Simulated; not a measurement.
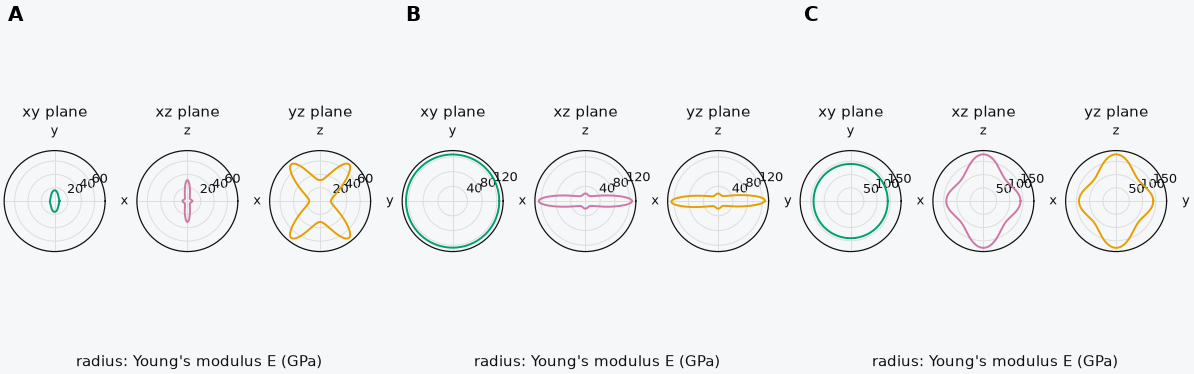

Each panel shows the Young's modulus as a function of direction in the xy, xz and yz planes for one of these solids: Br, Cmce (No. 64), 30.9 Å³/atom, ions relaxed; GaP, P6_3mc (No. 186), 20.1 Å³/atom, ions relaxed; ZrS₂, P-3m1 (No. 164), 22.4 Å³/atom, ions relaxed.

Calculation: elastic stress-strain coefficients at zero temperature from small strains of the given cell, Voigt order xx yy zz yz xz xy, Cartesian axes of the cell vectors; plane waves with PAW datasets, Γ-centred k mesh. Level: PBEsol, no spin polarisation.

Match the panels to the solids.

A is Br (E along x, y, z: 7.24, 16.2, 31.3 GPa); B is ZrS₂ (E along x, y, z: 126, 126, 20.6 GPa); C is GaP (E along x, y, z: 140, 140, 176 GPa).

For GaP, limits of the calculation: piezoelectric entries unresolved.

Time and hardware: 3 timed runs behind this (PBEsol elastic-constant; inputs of 3 to 4 atoms) took 4 to 6.1 min of wall time each, on one thread of various AMD EPYC and Arm Neoverse processors. The hosts were shared, so the times are rough. The program was a development build.
